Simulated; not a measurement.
Consider Zr6Al2Co.

Space group P-62m; computed without spin polarisation. The cell comes from a database of computed structures, not from a measurement.

```
Zr Al Co
1.0
     7.92696    0.00000    0.00000
    -3.96348    6.86495    0.00000
     0.00000    0.00000    3.32844
Zr Al Co
6 2 1
Direct
  0.59836 0.00000 0.00000
  0.40164 0.40164 0.00000
  0.00000 0.59836 0.00000
  0.24884 0.00000 0.50000
  0.75117 0.75116 0.50000
  0.00000 0.24884 0.50000
  0.66667 0.33333 0.50000
  0.33333 0.66667 0.50000
  0.00000 0.00000 0.00000
```

The calculation used DFT PBE, scalar-relativistic, plane waves, PAW.

Question: What makes up the frontier states of this crystal?

Answer: The calculation finds no gap at the Fermi level.
The states at the Fermi level: Zr 4d (75 %) and Al 3p (10 %) by Löwdin projection on a minimal orbital set; in space Zr about 75 %, Al about 15 % and Co about 10 %.

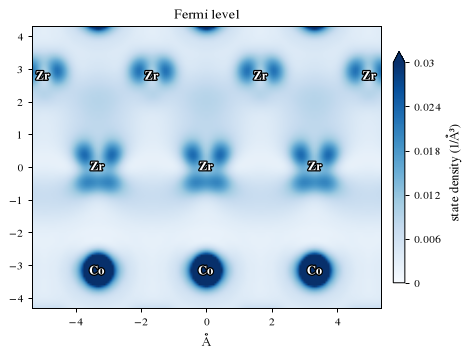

Computed densities of these states (window −0.25 to +0.25 eV about the Fermi level) on the (11̄0) plane of the conventional cell.

In a PAW calculation such maps are meaningful between the atoms, not at the nuclei.

Timing: of two timed runs behind this (inputs of 9 atoms), the shorter needed 75 s of wall time and the longer 82 s, on 2 threads of Arm Neoverse N1. Launch command: `dft run input.yaml --threads 2 --pin off --max-ram 4096MiB --backend cpu --events-out ev --progress --plain --runs-dir out`. The hosts were shared, so the times are rough. The program was a development build.
